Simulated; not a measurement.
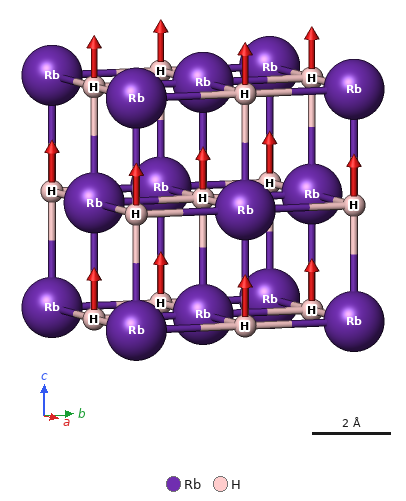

One vibrational mode of solid RbH at the zone centre. The red arrows give the relative displacements of the atoms. A ball-and-stick model of the conventional cell (4 times the calculation's cell), seen slightly off an axis. Lengths and directions refer to the drawn axes.

All numbers below come from DFT PBE, scalar-relativistic, plane waves, PAW.

Input file:
```yaml
crystal:
  lattice:
    - [0.0, 3.0253088692, 3.0253088692]
    - [3.0253088692, 0.0, 3.0253088692]
    - [3.0253088692, 3.0253088692, 0.0]
  atoms:
    - { symbol: Rb, position: [0.0, 0.0, 0.0] }
    - { symbol: H, position: [0.5, 0.5, 0.5] }
basis:
  ecutwfc: 420
kpoints:
  mp_grid: { grid: [8, 8, 8] }
hamiltonian:
  xc: pbe
scf:
  occupations: { method: fixed }
output:
  eigenvalues: true
phonons:
  method: dfpt
  dielectric: true
  rigid_motions: translations
  eigenvectors: true
  qmesh: [4, 4, 4]
  temperatures: { t_max: 1000, t_step: 100 }
  qpath:
    path:
      - [[0.0, 0.0, 0.0], [0.5, 0.0, 0.5], [0.625, 0.25, 0.625]]
      - [[0.375, 0.375, 0.75], [0.0, 0.0, 0.0], [0.5, 0.5, 0.5], [0.5, 0.25, 0.75], [0.5, 0.0, 0.5]]
    npoints: 8
```

Command:
```bash
dft run input.yaml --threads 2 --pin off --max-ram 6144MiB --backend cpu --events-out ev --progress --plain --runs-dir out
```

Frequencies are those without the non-analytic (LO–TO) term.

**Give the symmetry, activity and frequency of this mode.**

This is the T₁u mode (triply degenerate; one member of the set is drawn) at 48.8 meV, the only optical level, infrared-active by symmetry. The Rb atoms hardly move; the H sublattice moves as a whole against them, along c; it stretches short H–Rb bonds (3.03 Å); the kinetic energy is shared as H 99 %, Rb 1 %. Its infrared intensity is 76 (D/Å)²/amu for the set. The value is the transverse one; the longitudinal partner lies at 708 cm⁻¹.

Cost: the PBE phonon run behind this took 79 s (wall time) on 2 threads of Arm Neoverse V2, with a peak memory of 0.79 GiB. The host was shared, so the time is rough. The program was a development build.
